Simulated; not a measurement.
## A series of single points on SiO$_{2}$

System: SiO$_{2}$ (P6₄22, 9 atoms in the cell).
Method: DFT r2SCAN, scalar-relativistic, plane waves, PAW, no spin polarisation.

The 5 runs differ only in the geometry, by a strain of the cell at fixed fractional positions. Against run 3, the strain is εxx = η and εyy = η. The structure derives from a Materials Project entry.

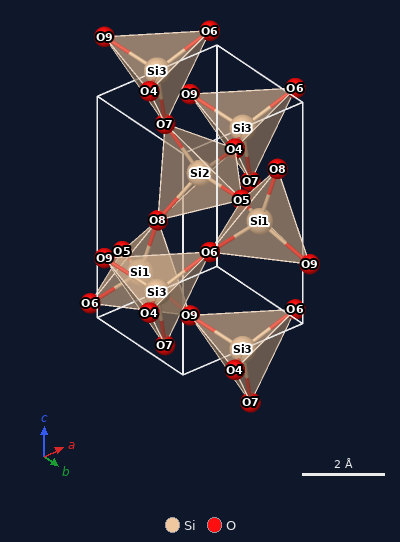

Figure 1. The structure of run 3 (polyhedral view of the cell of the calculation, seen at an oblique angle; polyhedra are completed across the faces of the cell; atoms are numbered from 1 in the order of the input).

### Input of run 3
```yaml
crystal:
  lattice:
    - [5.0596778151, 0.0, 0.0]
    - [-2.5298389075, 4.3818095228, 0.0]
    - [0.0, 0.0, 5.7073181498]
  atoms:
    - { symbol: Si, position: [0.0, 0.5, 0.3333333333] }
    - { symbol: Si, position: [0.5, 0.5, 0.6666666667] }
    - { symbol: Si, position: [0.5, 0.0, 0.0] }
    - { symbol: O, position: [0.5834989535, 0.7917494768, 0.8333333333] }
    - { symbol: O, position: [0.7917494768, 0.5834989535, 0.5] }
    - { symbol: O, position: [0.7917494768, 0.2082505232, 0.1666666667] }
    - { symbol: O, position: [0.4165010465, 0.2082505232, 0.8333333333] }
    - { symbol: O, position: [0.2082505232, 0.4165010465, 0.5] }
    - { symbol: O, position: [0.2082505232, 0.7917494768, 0.1666666667] }
basis:
  ecutwfc: 500
kpoints:
  mp_grid: { grid: [6, 6, 4] }
hamiltonian:
  xc: r2scan
scf:
  occupations: { method: gaussian, width: 0.05 }
output:
  forces: true
  stress: true
  eigenvalues: true
```

Command:
```bash
dft run input.yaml --threads 2 --pin off --max-ram 5120MiB --backend cpu --events-out ev --progress --plain --runs-dir out
```

Run 2 differs from it as follows:
```diff
-    - [5.0596778151, 0.0, 0.0]
-    - [-2.5298389075, 4.3818095228, 0.0]
+    - [4.9837826479, 0.0, 0.0]
+    - [-2.4918913239, 4.31608238, 0.0]
```

### Results, with one run withheld

```tsv
run	strain parameter η (%)	free energy per atom, from the lowest run given (meV)	pressure (GPa)	gap on the mesh (eV)
1	−3.0000	6.00	5.90	6.33
2	−1.5000	?	?	?
3	0.0000	0.00	−5.42	6.09
4	1.5000	18.99	−10.07	5.93
5	3.0000	51.04	−14.13	5.74
```

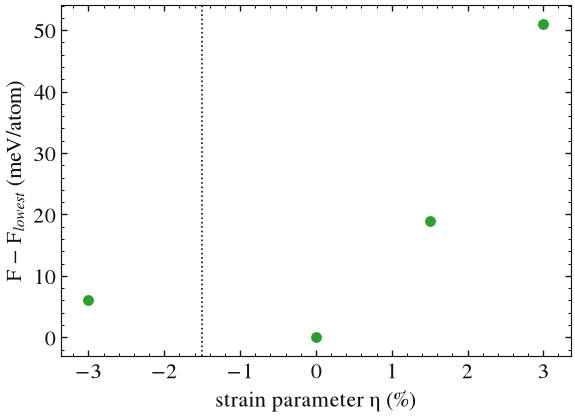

Figure 2. Free energy per atom of the runs given; the dotted line marks run 2.

Estimate the energy of run 2 from the others.

A quadratic polynomial in the coordinate, fitted to the 4 runs given, misses them by at most 0.35 meV per atom. With x = η − 0.3750, it reads F = 3.5299 + 9.8942 x + 3.1446 x² (meV per atom). At run 2 it gives −3.97 meV per atom, and the run itself gives −4.74. The fit has its minimum at η = −1.1982 %. The gap on the mesh goes, without turning, from 6.33 eV in run 1 to 5.74 eV in run 5; run 2 has 6.22 eV. These are gaps of this functional on this mesh, which can miss the band edges; they aren't the measured gap.

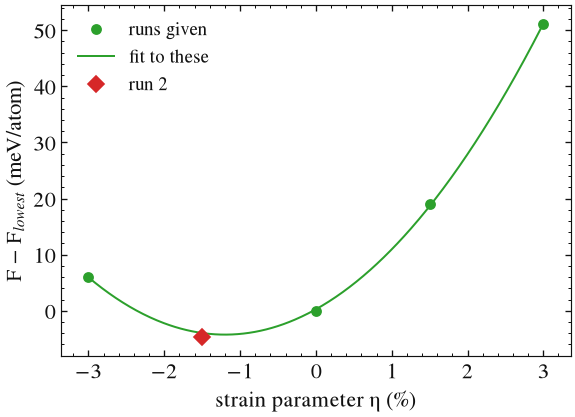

Figure 3. The fit and the withheld run.

### Output, shortened to warnings, some set-up lines, iterations and results (run 2)
```
Basis set: ecut = 500 eV, 3087 PW (Γ), exchange–correlation on 160×160×180 points (64 copies of the dense FFT grid, shifted against one another)
Symmetry: 12 space group operations
k-points: 21 of 144 (time reversal used)
Initial density: superposition of atomic densities (neutral atoms: chi_scale 0, normalization atom), corrected by the library's trained network
[...]
SCF iter   1: F=—  HF=-5339.904796 eV  |F-HF|=—  |Δ(HF+E_count)|=         —  Δρ=6.44e-3  dr2=4.92e-2  dr2_τ=7.86e-1  ethr=1.77e-3  ⟨swp⟩=7.0  Hψ=3897  notcnv=0  defer=11
SCF iter   2: F=—  HF=-5340.159386 eV  |F-HF|=—  |Δ(HF+E_count)|=   2.55e-1  Δρ=4.42e-3  dr2=1.64e-2  dr2_τ=1.09e-3  ethr=1.02e-4  ⟨swp⟩=3.0  Hψ=1614  notcnv=0  defer=53
SCF iter   3: F=—  HF=-5340.156843 eV  |F-HF|=—  |Δ(HF+E_count)|=   2.54e-3  Δρ=4.57e-4  dr2=9.09e-5  dr2_τ=1.36e-4  ethr=3.42e-5  ⟨swp⟩=2.0  Hψ=1152  notcnv=0  defer=32
SCF iter   4: F=—  HF=-5340.157028 eV  |F-HF|=—  |Δ(HF+E_count)|=   1.85e-4  Δρ=1.77e-4  dr2=1.85e-5  dr2_τ=1.87e-6  ethr=1.89e-7  ⟨swp⟩=2.0  Hψ=1144  notcnv=0  defer=32
SCF iter   5: F=—  HF=-5340.157034 eV  |F-HF|=—  |Δ(HF+E_count)|=   5.27e-6  Δρ=6.46e-5  dr2=4.98e-6  dr2_τ=3.01e-7  ethr=3.86e-8  ⟨swp⟩=2.0  Hψ=1130  notcnv=0  defer=32
SCF iter   6: F=—  HF=-5340.157034 eV  |F-HF|=—  |Δ(HF+E_count)|=   6.42e-7  Δρ=3.35e-5  dr2=1.44e-6  dr2_τ=2.21e-8  ethr=1.04e-8  ⟨swp⟩=2.0  Hψ=1066  notcnv=0  defer=32
SCF iter   7: F=-5340.157034 eV  HF=-5340.157034 eV  |F-HF|=4.40e-9  |Δ(HF+E_count)|=   1.10e-7  Δρ=5.36e-6  dr2=3.59e-8  dr2_τ=1.05e-9  ethr=2.08e-10  ⟨swp⟩=8.5  Hψ=3438  …
SCF 1 converged in 7 iterations: F = -5340.157034 eV  dr2 = 3.59e-8
SCF converged after 7 iterations
Free energy (F): -5340.157034 eV
Harris-Foulkes:  -5340.157034 eV  (|F-HF|=4.40e-9)
Internal energy: -5340.157034 eV  (E = F + TS)
E sigma→0 (E₀):  -5340.157034 eV
Fermi energy:    4.587610 eV
--- Per-component energies (eV) ---
  E_band       = -277.705995
  E_kinetic    = 1215.893245
  E_local      = -3177.980937  (includes V_loc(G=0)·N_el)
  E_nonlocal   = 353.948457
  E_hartree    = 1156.849560
  E_xc         = -599.855668
  E_vxc        = -794.110133  (∫ρ·V_xc dr)
  E_paw        = -2526.138492  (= ΣΔE_a)
  E_vpaw       = -239.224261  (= ΣTr[D̂ρ^β])
  E_aug_tail   = 0.006168  (compensation charges beyond the density's cutoff)
  E_vtau       = 50.067241  (kinetic-family band-sum trace: ∫τ·v_τ [+ j·A + Jᵃ·Aᵃ] dr)
  E_ewald      = -1762.458423
  E_core_change = -0.420944  (= ΣΔE_core)
  E_smearing   = -0.000000  (= −TS)
  E_closure    = 0.000000  (closes the sum)
  Σ components = -5340.157034   (vs F -5340.157034, Δ=0.00e0)
--- Forces (eV/Å), atoms counted from 1 ---
  atom   1  Si    -0.00000000     0.00000000    -0.00000000
  atom   2  Si    -0.00000000    -0.00000000     0.00000000
  atom   3  Si     0.00000000    -0.00000000     0.00000000
  atom   4  O      0.04695804     0.02711124     0.00000000
  atom   5  O      0.00000000     0.05422248    -0.00000000
  atom   6  O      0.04695804    -0.02711124    -0.00000000
  atom   7  O     -0.04695804    -0.02711124    -0.00000000
  atom   8  O     -0.00000000    -0.05422248     0.00000000
  atom   9  O     -0.04695804     0.02711124     0.00000000
  max |Σ_I F_I| component: 1.64e-17 eV/Å
--- Stress (GPa, compression-positive) ---
        1.073195       0.000000       0.000000
        0.000000       1.073195       0.000000
        0.000000       0.000000      -2.522186
  P = ⅓ Tr σ = -0.1253 GPa (-1.253 kbar)
```

Timing: 5 timed runs behind this (r2SCAN single point; inputs of 9 atoms) took 4.5 to 5.3 s of wall time each (median 5.2 s), on 2 threads of Intel Xeon 6975P-C (Granite Rapids). The hosts were shared, and the program was a development build.
